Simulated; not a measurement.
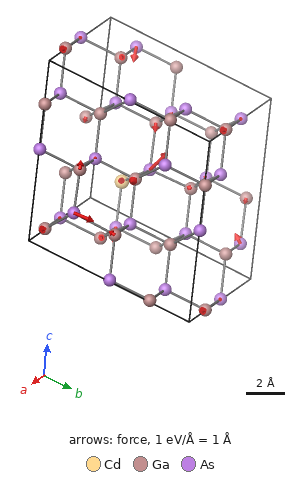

Starting geometry of a defect cell of composition CdGa15As16 with the computed forces as red arrows. Style: ball-and-stick. Shown: the cell of the calculation (origin shifted), slightly off an axis.

Case: Cd on a Ga site (a), charge +0, atoms relaxed at the host's cell.

These are results of an electronic-structure code, DFT PBEsol, scalar-relativistic, plane waves, PAW, not measurements.

The input:
```yaml
crystal:
  lattice:
    - [-5.657952774, 5.657952774, -5.657952774]
    - [-5.657952774, -5.657952774, 5.657952774]
    - [5.657952774, 5.657952774, 5.657952774]
  atoms:
    - { symbol: Cd, position: [0.7377457889, 0.751306481, 0.500674383], spin: 0.2 }
    - { symbol: Ga, position: [0.5, 0.0, 0.5] }
    - { symbol: Ga, position: [0.5, 0.75, 0.75] }
    - { symbol: Ga, position: [0.25, 0.25, 0.5] }
    - { symbol: Ga, position: [0.25, 0.0, 0.75] }
    - { symbol: Ga, position: [0.25, 0.75, 0.0] }
    - { symbol: Ga, position: [0.0, 0.5, 0.5] }
    - { symbol: Ga, position: [0.0, 0.25, 0.75] }
    - { symbol: Ga, position: [0.0, 0.0, 0.0] }
    - { symbol: Ga, position: [0.0, 0.75, 0.25] }
    - { symbol: Ga, position: [0.75, 0.5, 0.75] }
    - { symbol: Ga, position: [0.75, 0.25, 0.0] }
    - { symbol: Ga, position: [0.75, 0.0, 0.25] }
    - { symbol: Ga, position: [0.5, 0.5, 0.0] }
    - { symbol: Ga, position: [0.5, 0.25, 0.25] }
    - { symbol: Ga, position: [0.25, 0.5, 0.25] }
    - { symbol: As, position: [0.0130111291, 0.0008802528, 0.7458558588], spin: 0.2 }
    - { symbol: As, position: [0.75, 0.25, 0.75] }
    - { symbol: As, position: [0.75, 0.0, 0.0] }
    - { symbol: As, position: [0.5, 0.5, 0.75] }
    - { symbol: As, position: [0.5, 0.25, 0.0] }
    - { symbol: As, position: [0.5, 0.0, 0.25] }
    - { symbol: As, position: [0.25, 0.75, 0.75] }
    - { symbol: As, position: [0.25, 0.5, 0.0] }
    - { symbol: As, position: [0.25, 0.25, 0.25] }
    - { symbol: As, position: [0.25, 0.0, 0.5] }
    - { symbol: As, position: [0.0, 0.75, 0.0] }
    - { symbol: As, position: [0.0, 0.5, 0.25] }
    - { symbol: As, position: [0.0, 0.25, 0.5] }
    - { symbol: As, position: [0.743878996, 0.7487775808, 0.2476723751], spin: 0.2 }
    - { symbol: As, position: [0.7493353351, 0.4956939781, 0.4950836835], spin: 0.2 }
    - { symbol: As, position: [0.4816030155, 0.7372779299, 0.4993352759], spin: 0.2 }
  host:
    lattice:
      - [0.0, 2.828976387, 2.828976387]
      - [2.828976387, 0.0, 2.828976387]
      - [2.828976387, 2.828976387, 0.0]
    atoms:
      - { symbol: Ga, position: [0.0, 0.0, 0.0] }
      - { symbol: As, position: [0.75, 0.75, 0.75] }
basis:
  ecutwfc: 420
  xc_grid: 2
kpoints:
  mp_grid: { grid: [3, 3, 3], shift: [0.0, 0.0, 0.0] }
hamiltonian:
  xc: pbesol
scf:
  occupations: { method: gaussian, width: 0.02 }
output:
  forces: true
  stress: false
  eigenvalues: true
  populations: true
  charged_corrections:
    defect_position: [0.75, 0.75, 0.5]
    epsilon: [[16.1952, 0.0, 0.0], [0.0, 16.1952, 0.0], [0.0, 0.0, 16.1952]]
  write_density: true
  write_potential: true
  elf: true
  volumetric_format: npy
magnetization:
  spin_polarized: true
relax:
  adjacent_minimum: "off"
  f_tol: 0.025
  max_steps: 45
```

Launched with:
```bash
dft run input.yaml --threads 4 --pin off --max-ram 8192MiB --backend cpu --events-out ev --progress --plain --runs-dir out
```

Question: Is this structure relaxed? If not, where do the atoms go?

Answer: It isn't relaxed: the largest force vector, on As17, is 1.65 eV/Å. The final displacements follow the starting forces only in part (cosine between the two patterns 0.74). After 2 accepted moves (3 points after the start) the energy has fallen by 0.323 eV per cell of the calculation. Largest force component: 1.5 eV/Å at the start, 0.018 eV/Å at the end. 1 step only repeated the SCF at the same geometry. The largest move is that of As17, 0.16 Å along [−1 2 3]. By element the largest moves are As 0.16 Å, Cd 0.11 Å, Ga 0.04 Å. The cell stays as it was. Near-neighbour distances that change, for instance: Ga9–As17 2.539 → 2.421 Å, Ga5–As17 2.312 → 2.421 Å, Ga2–As32 2.518 → 2.421 Å, Cd1–As32 2.463 → 2.554 Å. Bond angles that change, for instance: Cd1–As17–Ga5 115.7° → 108.2°, As17–Cd1–As32 117.0° → 109.8°, Ga8–As17–Ga9 105.9° → 111.0°. The program noted that the starting moments weren't kept. The run took 28 min on 4 threads of Arm Neoverse V1, with other jobs on the host, peak memory 6.2 GiB.
